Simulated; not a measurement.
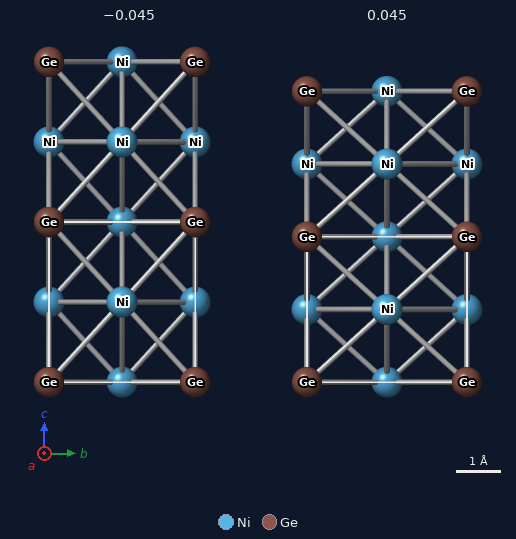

A crystal of Ni3Ge (set up in Pm-3m), under biaxial strain in the a–b plane (c relaxed, atoms fixed by symmetry), with energies (extrapolated to zero smearing) counted from the relaxed crystal, which is the row at zero. The picture shows the first and the last member. Style: ball-and-stick. Shown: the cell of the calculation, repeated 1 × 1 × 2 with one cell outlined, along the a axis.

Computed with an electronic-structure code: DFT r2SCAN, scalar-relativistic, plane waves, PAW. Set-up: plane-wave cutoff 500 eV; k-point mesh 14 × 14 × 14; occupations gaussian; smearing width 0.1 eV; no spin polarisation; force threshold 0.008 eV/Å.

```tsv
strain	energy (meV/atom)	a (Å)	c (Å)
−0.045	51.03	3.374	3.695
−0.03	20.99	3.427	3.643
−0.015	?	?	?
0.0	0.00	3.533	3.533
0.015	4.28	3.586	3.476
0.03	16.17	3.639	3.417
0.045	34.08	3.692	3.356
```

Q: One row is withheld. What does the calculation give there?

A: A parabola through three neighbouring rows (−0.045, −0.03, 0.0) gives, with Lagrange weights, (−0.3333)(51.03) + (1.0000)(20.99) + (0.3333)(0.00) = 3.98 meV/atom. The calculation gives 4.84 meV/atom (a = 3.480 Å, c = 3.588 Å). The estimate is 0.86 meV/atom too low. From the first member to the last: Ni–Ni 2.386 → 2.610 Å, Ge–Ni 2.386 → 2.610 Å, Ni–Ni 2.502 → 2.494 Å.

The whole series:

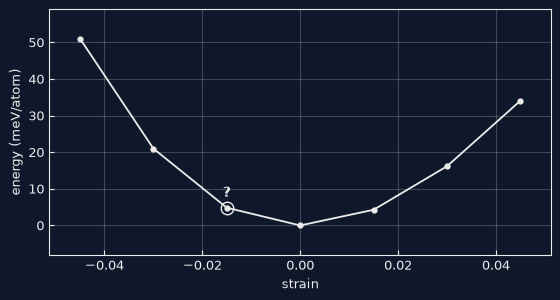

Wall-clock times with 4 atoms in the input, where recorded: r2SCAN single point, 13 s; r2SCAN cell relaxation (6 runs), 2.5 to 4 min each. They ran on one thread of Intel Xeon 6975P-C (Granite Rapids). Launch command: `dft run input.yaml --threads 1 --pin off --max-ram 2560MiB --backend cpu --events-out ev --progress --plain --runs-dir out`. The times give a sense of scale, and aren't a controlled comparison. The hosts were shared, and the program was a development build.
